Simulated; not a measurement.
```yaml
crystal:
  lattice:
    - [4.22660, 0.00000, 0.00000]
    - [0.00000, 10.30300, 0.00000]
    - [0.00000, 0.00000, 8.36000]
  atoms:
    - { symbol: La, position: [0.00000, 0.44029, 0.25000] }
    - { symbol: La, position: [0.50000, 0.94029, 0.25000] }
    - { symbol: La, position: [0.00000, 0.55971, 0.75000] }
    - { symbol: La, position: [0.50000, 0.05971, 0.75000] }
    - { symbol: Ni, position: [0.00000, 0.72661, 0.25000] }
    - { symbol: Ni, position: [0.50000, 0.22661, 0.25000] }
    - { symbol: Ni, position: [0.00000, 0.27339, 0.75000] }
    - { symbol: Ni, position: [0.50000, 0.77339, 0.75000] }
    - { symbol: Mg, position: [0.00000, 0.15430, 0.05520] }
    - { symbol: Mg, position: [0.50000, 0.65430, 0.05520] }
    - { symbol: Mg, position: [0.00000, 0.84570, 0.55520] }
    - { symbol: Mg, position: [0.50000, 0.34570, 0.55520] }
    - { symbol: Mg, position: [0.00000, 0.84570, 0.94480] }
    - { symbol: Mg, position: [0.50000, 0.34570, 0.94480] }
    - { symbol: Mg, position: [0.00000, 0.15430, 0.44480] }
    - { symbol: Mg, position: [0.50000, 0.65430, 0.44480] }
```

Space group Cmcm; the program warned that a starting moment wasn't kept; spin-polarised, but the moments vanished.

These are results of an electronic-structure code, DFT, PBE, PAW, plane waves, scalar-relativistic, not measurements.

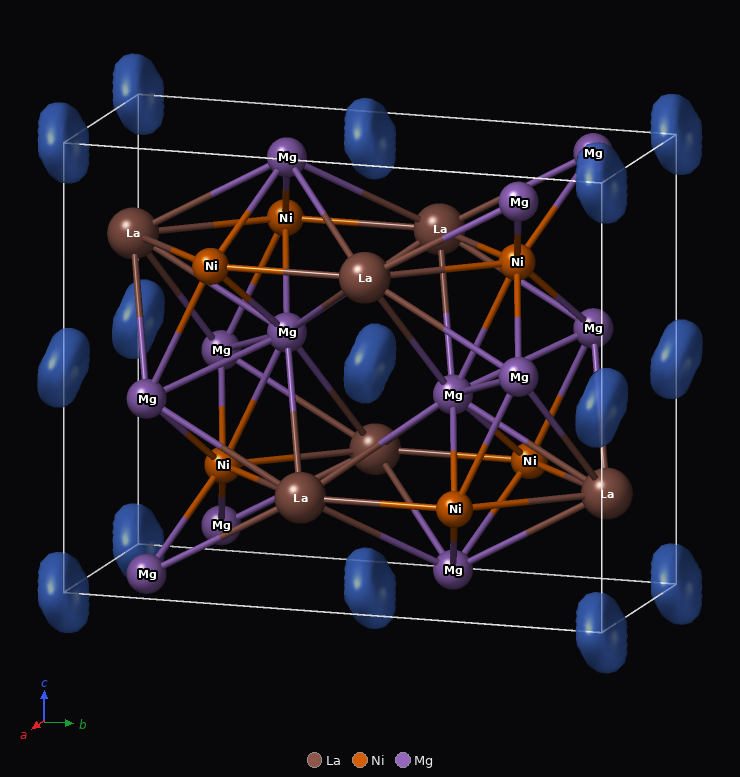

LaMg2Ni. Isosurface of the electron localisation function at 0.7 (blue), seen slightly off an axis. Only the valence region is drawn (cores and ρ < 0.01 e/Å³ removed). Sticks mark near contacts.

Question: Describe the localisation domains.

Answer: The surface consists of four pockets between the atoms, centred on no nucleus (multi-centre or interstitial), counted in one cell of 16 atoms. Any copies at cell faces, edges or corners count once. Along the contacts the grid gives the following. Mg–Ni (2.77 Å): the ELF is about 0.40 at the midpoint. La–Ni (2.95 Å): the ELF is about 0.15 at the midpoint: no localised pair shows between them.

Question: Does the calculation give a band gap?

Answer: It has no gap at the Fermi level in this calculation.

The run behind this (8 atoms in its input) took 67 s on 2 threads of Arm Neoverse N1, with a peak memory of 0.78 GiB. Command: `dft run input.yaml --threads 2 --pin off --max-ram 5120MiB --backend cpu --events-out ev --progress --plain --runs-dir out`. The host was shared, so the time is rough. The program was a development build.
